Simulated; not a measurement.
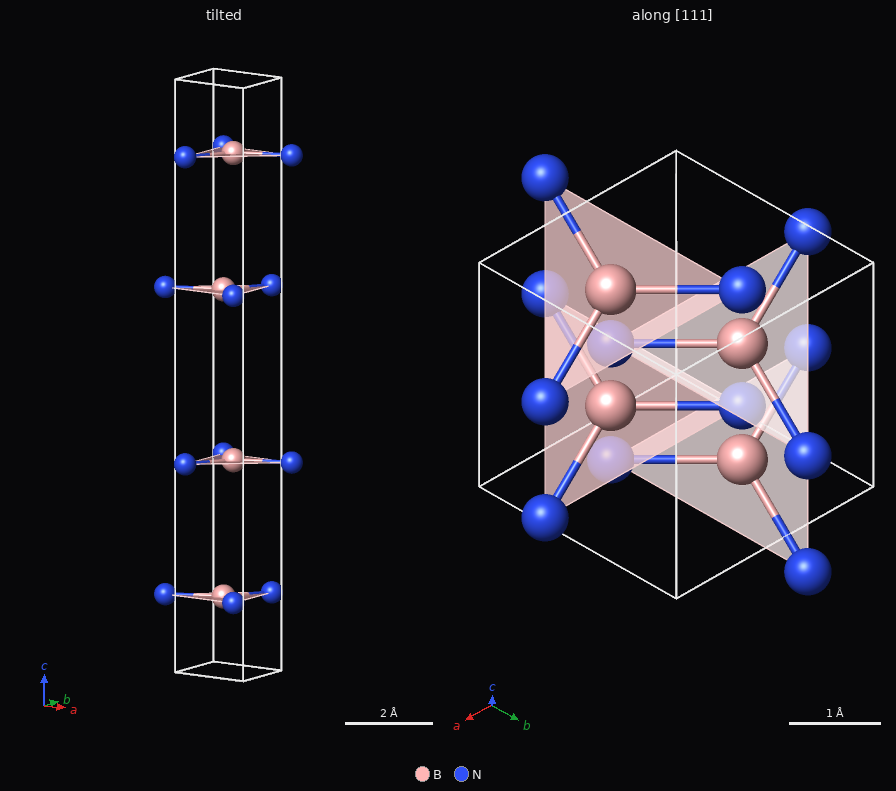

The image is a polyhedral drawing of a crystal, viewed slightly off an axis and along [111]. One conventional unit cell is outlined, and atoms on its boundary appear in each equivalent place. Some atoms of the next cells are drawn as well. Cell: a = 2.504 Å, b = 2.504 Å, c = 13.822 Å, α = 90.00°, β = 90.00°, γ = 120.00°.

Notes on the structure:

The solid is BN. The atoms follow space group P-3m1 (No. 164); the Bravais lattice is primitive hexagonal. The cell comprises 4 formula units: 4 B, 4 N. The polyhedra are BN3 triangles; they share corners. The B atoms are each bonded to three N in a trigonal planar arrangement at about 1.4 Å. Each N has three B in a trigonal planar arrangement at about 1.4 Å. The contacts within bonding distance build BN layers parallel to (001).

Starting structure: a structure as deposited in the Crystallography Open Database. The crystal was then opened or pressed together across a cut. The program was used for an electronic-structure calculation on it.

Time and hardware: the PBE+D3(BJ) single point behind this (8 atoms in its input) took 0.68 s (wall time) on 2 threads of AMD EPYC 9R45 (Zen 5), with a peak memory of 0.4 GiB. The host was shared, so the time is rough. The program was a development build.
